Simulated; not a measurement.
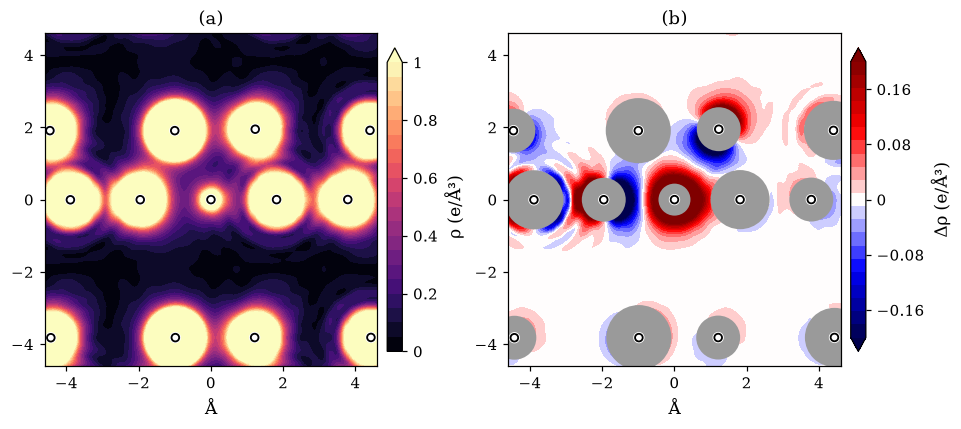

A point defect in InGa3N4, in a 32-site supercell (relaxed): (a) valence pseudo-density and (b) its difference from the perfect crystal, on a plane through the defect site (centre) and two of its neighbours; periodic copies of the defect may show near the edges. Circles mark nuclei; grey discs cover the cores in (b).

Host space group P3m1; k mesh 3×3×1, Gaussian smearing of 0.05 eV; spin-polarised. The host cell comes from a database of computed structures, not from a measurement. Periodic copies of the defect are only 6.6 Å apart, so its states may overlap. The defect started at one place with small seeded moments; other sites and spin states weren't tried.

Method: DFT PBE, scalar-relativistic, plane waves, PAW.

Q: Which defect is it: an indium vacancy, interstitial H or a gallium vacancy?

A: Interstitial H: the cell holds an extra atom off the host sites. Counted by group (filled d shells left out), the cell holds 1 valence electron more than the perfect one, and a moment of 0.8 μB.

Run times: 96 s (neutral defect) and 2.8 s (perfect supercell), on 4 threads of Intel(R) Xeon(R) 6975P-C (Granite Rapids), on a shared host.
